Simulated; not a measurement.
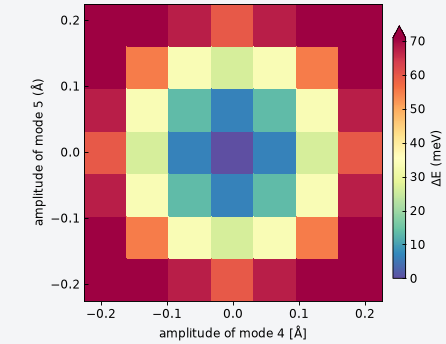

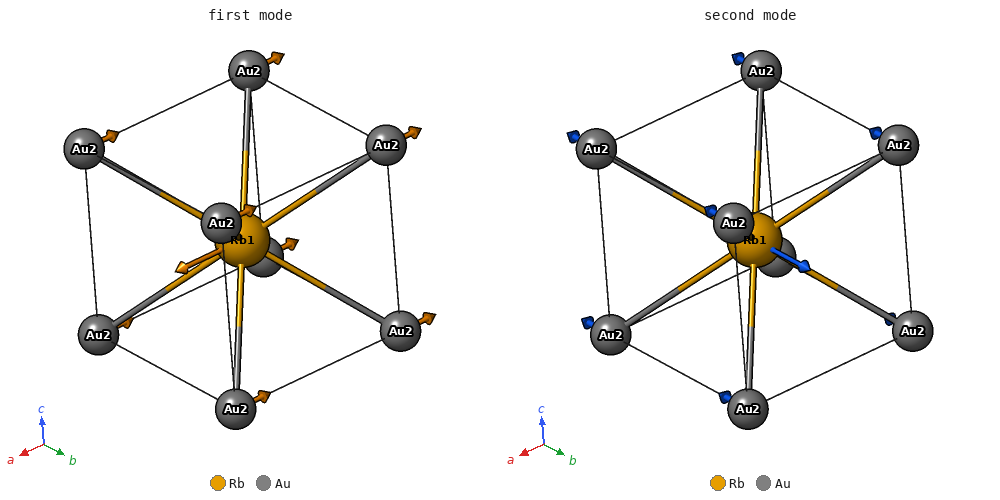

Energy landscape of RbAu (Pm-3m, No. 221; 2 atoms in the cell). 
- The energy is mapped over two normal modes frozen in (zone-centre modes of the 2-atom cell of this scan).
- First axis: amplitude of mode 4 (84 cm⁻¹), largest displacement. Second axis: amplitude of mode 5 (84 cm⁻¹), largest displacement.
- Nothing is relaxed (the cell and all other modes fixed).
- Grid: 7 × 7 points; 10 points were computed and 39 follow by symmetry.
- Points are written as (first, second).
- Energies: meV per cell, counted from the lowest grid point.
- The calculation used an electronic-structure code, DFT LDA, scalar-relativistic, plane waves, PAW. Settings: cutoff 420 eV, k-mesh 12×12×12, gaussian smearing 0.15 eV, no spin polarisation.

The picture shows one coloured cell a grid point, one colour for all values above the top of the scale. The second picture is the structure at the lowest point

### Describe this landscape.

The lowest grid point is at (0.000 Å, 0.000 Å). No other kind of well shows on this grid. The highest grid point, (−0.193 Å, −0.193 Å), lies 129 meV above the lowest.

The input of one point:

```yaml
crystal:
  lattice:
    - [3.9023759382, 0.0, 0.0]
    - [0.0, 3.9023759382, 0.0]
    - [0.0, 0.0, 3.9023759382]
  atoms:
    - { symbol: Rb, position: [0.5, 0.5, 0.5] }
    - { symbol: Au, position: [0.0, 0.0, 0.0] }
basis:
  ecutwfc: 420
kpoints:
  mp_grid: { grid: [12, 12, 12] }
hamiltonian:
  xc: lda
  pseudopotentials: { kind: paw }
scf:
  occupations: { method: gaussian, width: 0.15 }
output:
  forces: true
  stress: true
  eigenvalues: true
```

Each point was launched as `dft run input.yaml --threads 1 --pin off --max-ram 2048MiB --backend cpu --events-out ev --progress --plain --runs-dir out`. The whole map (10 points run) took 9 min on 1 thread of Arm Neoverse N1, with other jobs on the host.
